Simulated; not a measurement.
System: a (101) slab cut from NaHg2 (P6/mmm), ended by Na above and Hg below, 12 atoms in the cell.

```yaml
crystal:
  lattice:
    - [5.18192, 0.00000, 0.00000]
    - [-2.59096, 5.57915, 0.00000]
    - [0.00000, 0.00000, 25.22075]
  atoms:
    - { symbol: Hg, position: [0.24253, 0.50227, 0.28924] }
    - { symbol: Hg, position: [0.51230, 0.02455, 0.35900] }
    - { symbol: Na, position: [0.83813, 0.67870, 0.37699] }
    - { symbol: Hg, position: [0.12496, 0.24910, 0.40367] }
    - { symbol: Hg, position: [0.34849, 0.69810, 0.47257] }
    - { symbol: Na, position: [0.65714, 0.31394, 0.49022] }
    - { symbol: Hg, position: [0.95707, 0.91348, 0.51203] }
    - { symbol: Hg, position: [0.17480, 0.35055, 0.58294] }
    - { symbol: Na, position: [0.47793, 0.95390, 0.59788] }
    - { symbol: Hg, position: [0.79017, 0.57999, 0.62082] }
    - { symbol: Hg, position: [0.00799, 0.99993, 0.69779] }
    - { symbol: Na, position: [0.27955, 0.55762, 0.70256] }
```

Method: DFT PBE, spin-orbit coupling, plane waves, PAW, 8×6×1 k mesh.

What does the potential across the slab give for the work function?

The work function is 2.89 eV at the right face and 3.88 eV at the left. The vacuum level is 0.99 eV higher at the left than at the right, so the slab carries a dipole along its normal; the ramp in the vacuum, at or near the edge of the plot, is the dipole correction that keeps each side flat. The outermost atoms are 10.4 Å apart, which leaves 14.8 Å of vacuum in a cell 25.2 Å high.

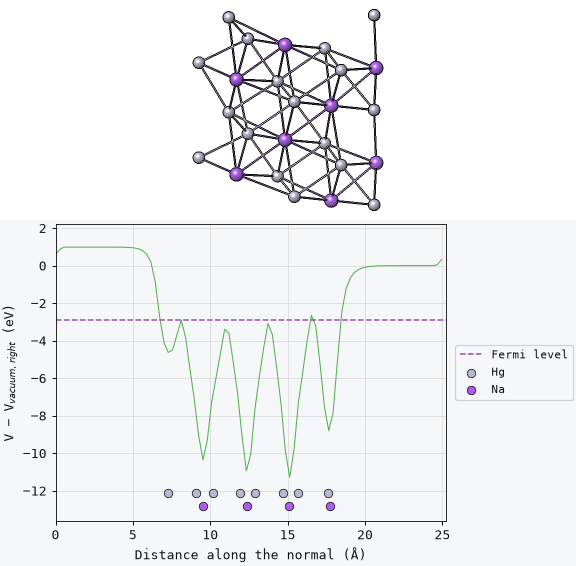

Plane-averaged electrostatic potential energy of an electron across the slab; circles at the bottom mark the heights of the atoms. The structure is drawn too.

Time and hardware: the PBE single point with spin-orbit coupling behind this (12 atoms in its input) took 20 min on 4 threads of Intel Xeon Platinum 8375C (Ice Lake), with a peak memory of 9.5 GiB. The command was `dft run input.yaml --threads 4 --pin off --max-ram 10240MiB --backend cpu --events-out ev --progress --plain --runs-dir out`. The host was shared with other jobs. The program was a development build.
